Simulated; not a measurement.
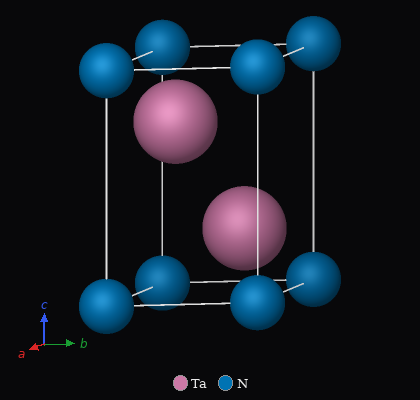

Ta2N, space group P-3m1 (No. 164), a = 3.113 Å, b = 3.113 Å, c = 4.870 Å, α = 90.00°, β = 90.00°, γ = 120.00°. The structure is a calculation's input; it may be strained or unrelaxed. Forms under 0.4 % of the area are left out.

Estimate the growth shape by the BFDH rule (face distance proportional to 1/d, absences counted).

Answer. The forms computed, by share of the surface:

```tsv
form	faces	d (Å)	share of area (%)
{100}	6	2.696	52.5
{001}	2	4.870	47.5
```

Widths along a, b and c stand as 1.00 : 1.00 : 0.48.

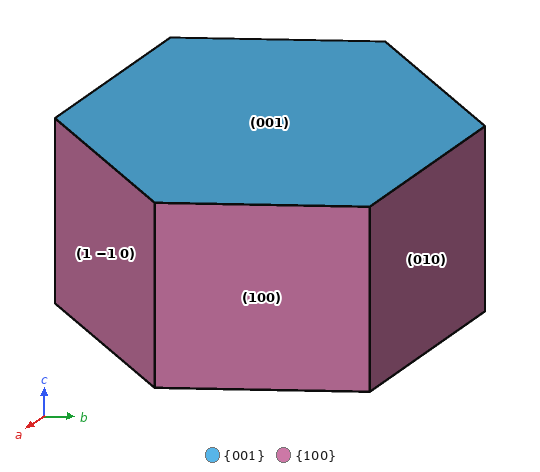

The computed shape, faces indexed. The rule is geometric and ignores bonding and growth conditions.

Cost: the calculation behind this (3 atoms in its input) took 2.9 min of wall time on one thread (processor not recorded). The program was a development build.
